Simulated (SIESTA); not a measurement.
**A series of single points on PdRh**

System: PdRh (R-3m, 2 atoms in the cell).
Method: Kohn-Sham DFT of a periodic cell, PBEsol, PseudoDojo 0.4 standard, converted to PSML, no spin polarisation (SIESTA 5.4.2).

The 7 runs differ only in the geometry, by an even scaling of the cell at fixed fractional positions. The structure derives from a Materials Project entry.

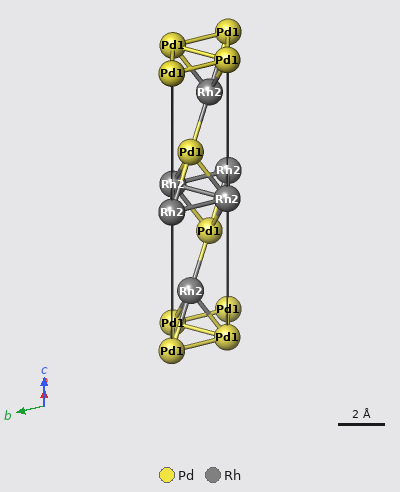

Figure 1. The structure of run 4 (ball-and-stick view of the cell 3 times as large as that of the calculation, set on its symmetry axes, seen at an oblique angle; atoms are numbered from 1 in the order of the input). An atom can appear more than once, as a periodic image.

### Input of run 4
```
SystemName                      PdRh
SystemLabel                     PdRh
NumberOfSpecies                 2
NumberOfAtoms                   2
%block ChemicalSpeciesLabel
  1  46 Pd
  2  45 Rh
%endblock ChemicalSpeciesLabel

LatticeConstant                 1.0 Ang
%block LatticeVectors
     1.3792149729     0.7962901359     4.4952460509
    -1.3792149729     0.7962901359     4.4952460509
     0.0000000000    -1.5925802718     4.4952460509
%endblock LatticeVectors
AtomicCoordinatesFormat         Fractional
%block AtomicCoordinatesAndAtomicSpecies
     0.0000000000     0.0000000000     0.0000000000  1  Pd
     0.5000000000     0.5000000000     0.5000000000  2  Rh
%endblock AtomicCoordinatesAndAtomicSpecies

%block kgrid.MonkhorstPack
   11   0   0  0.0
    0  11   0  0.0
    0   0  11  0.0
%endblock kgrid.MonkhorstPack
XC.Functional                   GGA
XC.Authors                      PBEsol
PAO.BasisSize                   DZP
PAO.EnergyShift                 0.003 Ry
Mesh.Cutoff                     800 Ry
OccupationFunction              FD
ElectronicTemperature           0.05 eV
MaxSCFIterations                120
SCF.MustConverge                false
SCF.Mixer.Method                Pulay
SCF.Mixer.Weight                0.25
SCF.Mixer.History               8
SCF.DM.Tolerance                5.0e-05
SCF.H.Tolerance                 1.0e-03 eV
WriteForces                     true
Charge.Mulliken                 end
Charge.Hirshfeld                end
Charge.Voronoi                  end
SaveRho                         true
SaveElectrostaticPotential      true
%block PAO.Basis
  Pd 5
  n=4 0 2
    2.827 0.000
  n=5 0 2
    8.651 0.000
  n=4 1 2
    3.241 0.000
  n=5 1 1
    8.651
  n=4 2 2
    5.842 0.000
  Rh 5
  n=4 0 2
    2.902 0.000
  n=5 0 2
    8.361 0.000
  n=4 1 2
    3.313 0.000
  n=5 1 1
    8.361
  n=4 2 2
    5.613 0.000
%endblock PAO.Basis
```

Command:
```bash
siesta PdRh.fdf > PdRh.out 2>&1
```

Run 3 has the same physical settings and fractional positions; its lattice vectors (Å) are:
```
   1.369958    0.790946    4.465076
  -1.369958    0.790946    4.465076
   0.000000   -1.581891    4.465076
```

### Results, with one run withheld

| run | volume per atom (Å³) | free energy per atom, from the lowest run given (meV) | pressure (GPa) |
| --- | --- | --- | --- |
| 1 | 13.922 | 2.51 | 4.04 |
| 2 | 14.218 | 0.00 | −1.18 |
| 3 | 14.515 | ? | ? |
| 4 | 14.811 | 20.96 | −9.76 |
| 5 | 15.107 | 42.26 | −13.20 |
| 6 | 15.403 | 69.49 | −16.19 |
| 7 | 15.699 | 101.90 | −18.79 |

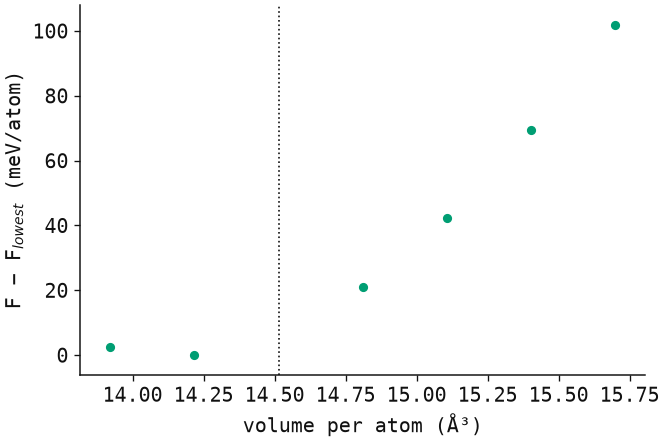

Figure 2. Free energy per atom of the runs given; the dotted line marks run 3.

What should run 3 give?

A cubic polynomial in V^(−2/3) (the Birch–Murnaghan form), fitted to the 6 runs given, misses them by at most 0.01 meV per atom. With x = V^(−2/3) − 0.16561 Å⁻², it reads F = 22.632 − 8456.7 x + 7.6052e+05 x² + 3.7183e+06 x³ (meV per atom). At run 3 it gives 6.55 meV per atom, and the run itself gives 6.52. The slope of the fit gives a pressure −dF/dV of −5.77 GPa there, and the run prints −5.76 GPa. The fit has its minimum at 14.147 Å³ per atom, where V d²F/dV² gives 241 GPa. Cell shape and fractional positions are held, so this is the stiffness under even scaling; the relaxed bulk modulus wasn't computed.

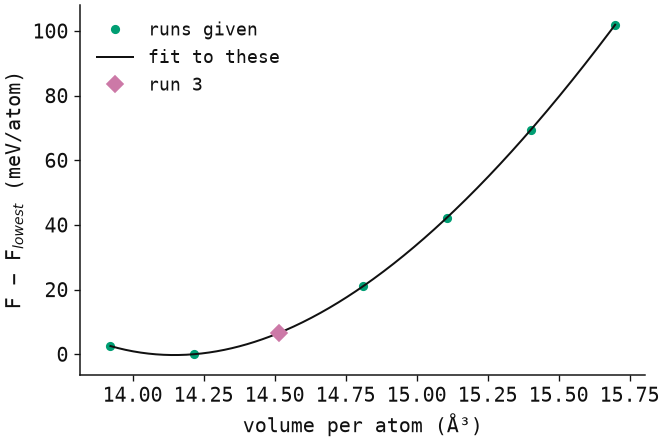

Figure 3. The fit and the withheld run.

### Some lines of the output (run 3)
```
[...]
outcell: Cell volume (Ang**3)        :     29.0291
stepf: Fermi-Dirac step function
siesta: Etot    =     -6838.849272
siesta: FreeEng =     -6838.871409
        iscf     Eharris(eV)        E_KS(eV)     FreeEng(eV)     dDmax    Ef(eV) dHmax(eV)
siesta: E_KS(eV) =            -6858.3510
siesta: E_KS - E_eggbox =     -6858.3510
siesta: Etot    =     -6858.351015
siesta: FreeEng =     -6858.382487
siesta:         Fermi =      -6.109471
siesta: Cell volume =         29.029135 Ang**3
    Orbital volume contribution        =           2.690805 eV
```

Notes: Points of doubt noted for this run: mulliken charges of long orbitals. With a small basis of atomic orbitals these values can differ much from converged plane-wave results.

Cost: 7 timed runs behind this (PBEsol single point; inputs of 2 atoms) took 3.8 to 5.3 min of wall time each (median 4.4 min), on one thread of Intel Xeon Platinum 8488C (Sapphire Rapids). The hosts were shared, so the times are rough.
